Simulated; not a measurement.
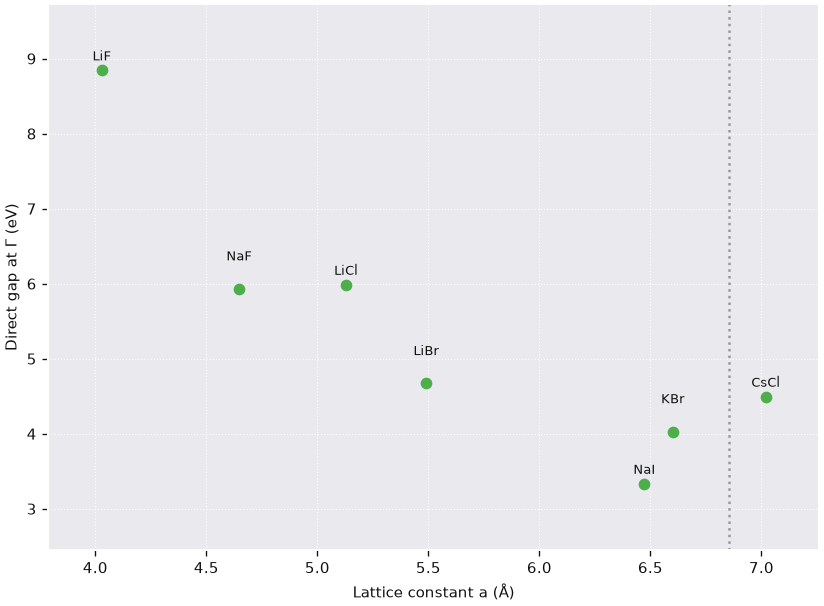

Direct gap at Γ, for eight rocksalt crystals against the lattice constant, each in its database cell. All by the program with LDA, without spin-orbit coupling, no moments; potentials: built-in PAW set (LiF, NaF, LiBr, NaI, RbBr and CsCl); built-in PAW (LiCl and KBr).

| compound | a (Å) | k mesh | Γ (eV) |
| --- | --- | --- | --- |
| LiF | 4.028 | 10×10×10 | 8.84 |
| NaF | 4.647 | 10×10×10 | 5.93 |
| LiCl | 5.130 | 9×9×9 | 5.99 |
| LiBr | 5.489 | 8×8×8 | 4.67 |
| NaI | 6.473 | 8×8×8 | 3.33 |
| KBr | 6.600 | 7×7×7 | 4.03 |
| CsCl | 7.020 | 8×8×8 | 4.49 |

RbBr (a = 6.855 Å, dotted line) is left out. Estimate its value at Γ.

A straight line through the other values at Γ gives 3.57 eV. The run gives 3.95 eV at Γ, so the line misses by 0.38 eV: a straight line in the lattice constant doesn't capture this level.

Does the value at Γ follow the lattice constant?

Loosely: it tends to fall by about 1.4 eV per Å (correlation −0.88). More than one element changes from compound to compound, so size isn't the only cause. The lowest value is 3.33 eV (NaI) and the highest 8.84 eV (LiF).

The PAW data sets were made with another functional. LDA, GGA and most meta-GGA functionals understate gaps. Spin-orbit coupling is left out, which matters for Cs, I and Br. The usual form of CsCl is CsCl-type.

Cost: 8 timed runs behind this (inputs of 2 atoms) needed 0.62 to 11 s of wall time each (median 2.4 s), on 1 to 2 threads of various AMD EPYC and Arm Neoverse processors (where recorded). Launch command of the longest: `dft run input.yaml --threads 1 --pin off --max-ram 3072MiB --backend cpu --events-out ev --progress --plain --runs-dir out`. Some hosts were shared, so the times are rough. The program was a development build.
